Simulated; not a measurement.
# Si: what the fields show

Input file:

```
crystal:
  lattice:
    - [0.0, 3.1314389631, 2.5434395072]
    - [2.5297651012, 0.0, 2.5434395072]
    - [2.5297651012, 3.1314389631, 0.0]
  atoms:
    - { symbol: Si, position: [0.5, 0.5, 0.5] }
    - { symbol: Si, position: [0.75, 0.75, 0.75] }
basis:
  ecutwfc: 420
kpoints:
  mp_grid: { grid: [8, 8, 8] }
hamiltonian:
  xc: pbe
scf:
  occupations: { method: gaussian, width: 0.05 }
output:
  forces: true
  stress: true
  eigenvalues: true
  write_density: true
  write_potential: true
  elf: true
  volumetric_format: npy
```

Launched as:

```sh
dft run input.yaml --threads 1 --pin off --max-ram 2048MiB --backend cpu --events-out ev --progress --plain --runs-dir out
```

Below, planes, directions and counts refer to the conventional cell (a = 5.06 Å, b = 5.09 Å, c = 6.26 Å, α = 90.00°, β = 90.00°, γ = 90.00°).

Space group Fddd; changed on purpose from its base cell (strain +e along x and -e along y -0.1100, strain +e along z and -e/2 along x and y -0.0700).

The calculation used DFT PBE, scalar-relativistic, plane waves, PAW.

Core electrons are frozen (PAW), and the valence fields are smoothed inside the atomic spheres.

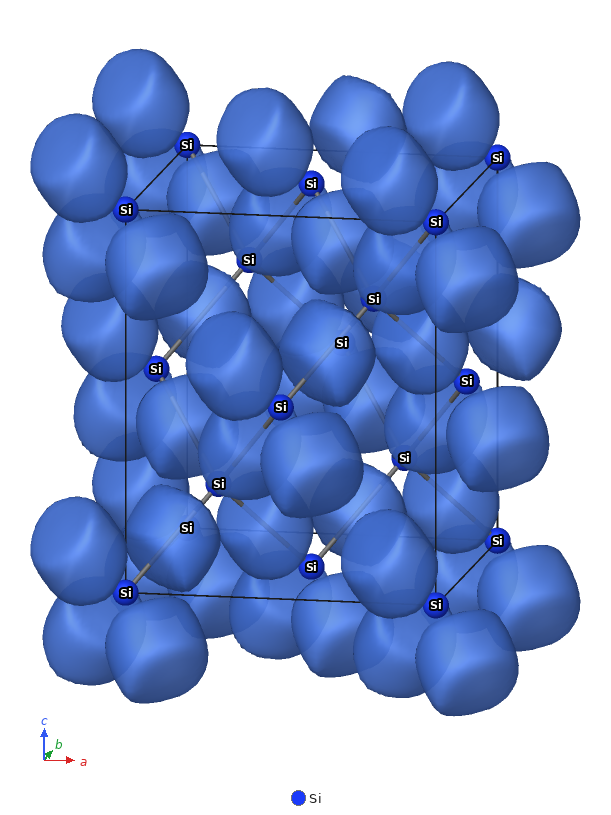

Figure 1. Isosurface of the ELF at 0.7 (blue), seen slightly off an axis. Core shells and regions of very low density are left out. Sticks mark near contacts.

Question: Where are the electrons localised?

Answer: At this value the surface marks out 16 regions between bonded Si–Si atoms, counted in one cell of 8 atoms. Regions shared between cells count once.


Si–Si (2.38 Å): the ELF peaks at about 0.95 between the atoms.

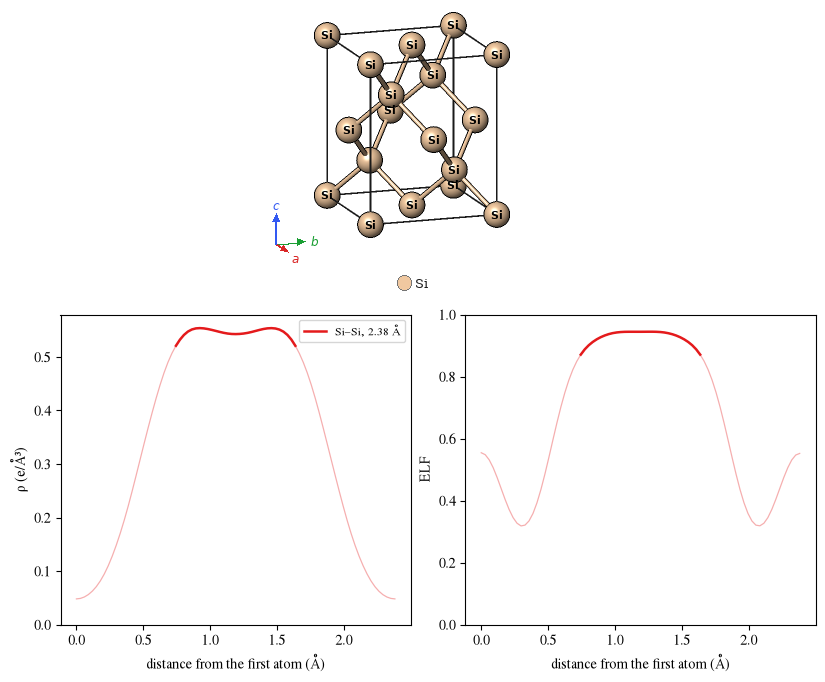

Figure 2. Valence electron density and ELF along straight lines between neighbouring atoms. Thin, pale parts lie inside the atomic spheres. The structure is drawn too.

Question: What can be read from the curves?

Answer: Si–Si (2.38 Å): the density is about 0.54 e/Å³ at the midpoint; the ELF peaks at about 0.95 between the atoms.

Question: Metal or insulator at this level of theory?

Answer: It has no gap at the Fermi level in this calculation.

A run of the PBE single point behind this (2 atoms in its input) took 2.7 s of wall time on one thread of Arm Neoverse V1, with a peak memory of 0.3 GiB. The host was shared with other jobs. The program was a development build.
